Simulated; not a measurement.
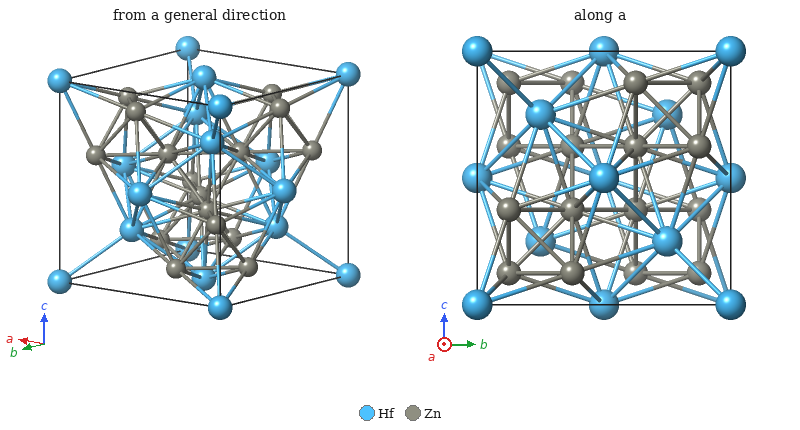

This ball-and-stick model is shown from a general direction and along the a axis. The conventional unit cell is drawn as a box.

Size of the cell: a = 7.32 Å, b = 7.32 Å, c = 7.32 Å, α = 90.00°, β = 90.00°, γ = 90.00°.

Q: Count the atoms and give the formula.

A: HfZn₂. The cell holds 8 Hf, 16 Zn, counting shared atoms by their share.

Q: Which prototype does it follow?

A: Cubic Laves phase (C15, MgCu₂ type).

Q: What is Zn bonded to?

A: Six Hf and six Zn (about 3.0 Å to Hf, 2.6 Å to Zn).

Starting structure: a structure as deposited in the Crystallography Open Database. Earlier steps of the study may have refined or changed the cell and positions. It was the input of a calculation with the program.

Cost: the run behind this (6 atoms in its input) took 23 s of wall time on 2 threads (processor not recorded). The program was a development build.
